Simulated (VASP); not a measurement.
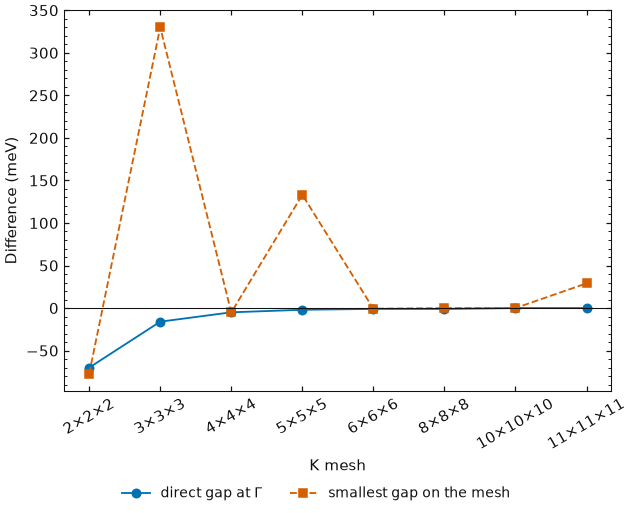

Gaps of cubic perovskite-type SrGeO$_{3}$, space group Pm-3m (No. 221), 5 atoms in the cell (cubic a = 3.857 Å) as the k mesh is raised, all else fixed. The plot shows differences from the last run, and for the smallest gap from the finest mesh that holds both band edges. The cell is at −7 GPa in r2SCAN. Method: r2SCAN, VASP PAW PBE potentials, release 64 (Sr_sv, Ge_d, O_s), no spin polarisation, no spin-orbit coupling, 400 eV cutoff, Gaussian smearing of 0.02 eV (VASP 6.6.1).

**Which k mesh is enough for 10 meV?**

The direct gap at Γ starts −70 meV from the last run and stays within 10 meV of it from 4×4×4 on. The smallest gap needs the band edges (R and Γ) on the mesh. The meshes that have them give 0.280 eV (2×2×2), 0.352 eV (4×4×4), 0.357 eV (6×6×6), 0.358 eV (8×8×8) and 0.358 eV (10×10×10), the last being the best value; the others give 0.688 eV (3×3×3), 0.491 eV (5×5×5) and 0.387 eV (11×11×11).

| k mesh | direct gap at Γ (eV) | smallest gap on the mesh (eV) |
| --- | --- | --- |
| 2×2×2 | 1.061 | 0.280 |
| 3×3×3 | 1.115 | 0.688 |
| 4×4×4 | 1.126 | 0.352 |
| 5×5×5 | 1.129 | 0.491 |
| 6×6×6 | 1.130 | 0.357 |
| 8×8×8 | 1.130 | 0.358 |
| 10×10×10 | 1.131 | 0.358 |
| 11×11×11 | 1.131 | 0.387 |

The PAW data sets were made with another functional. LDA, GGA and most meta-GGA functionals understate gaps. The cell comes from a database of computed structures, and whether it is the stable form of this composition wasn't checked.

Run times: 8 timed runs behind this (r2SCAN single point; inputs of 5 atoms) took 24 s to 2.6 min of wall time each (median 53 s), on one MPI rank of Intel Xeon 6975P-C (Granite Rapids). Launch command: `mpirun -np 1 vasp_std > vasp.out`. The hosts were shared with other jobs.
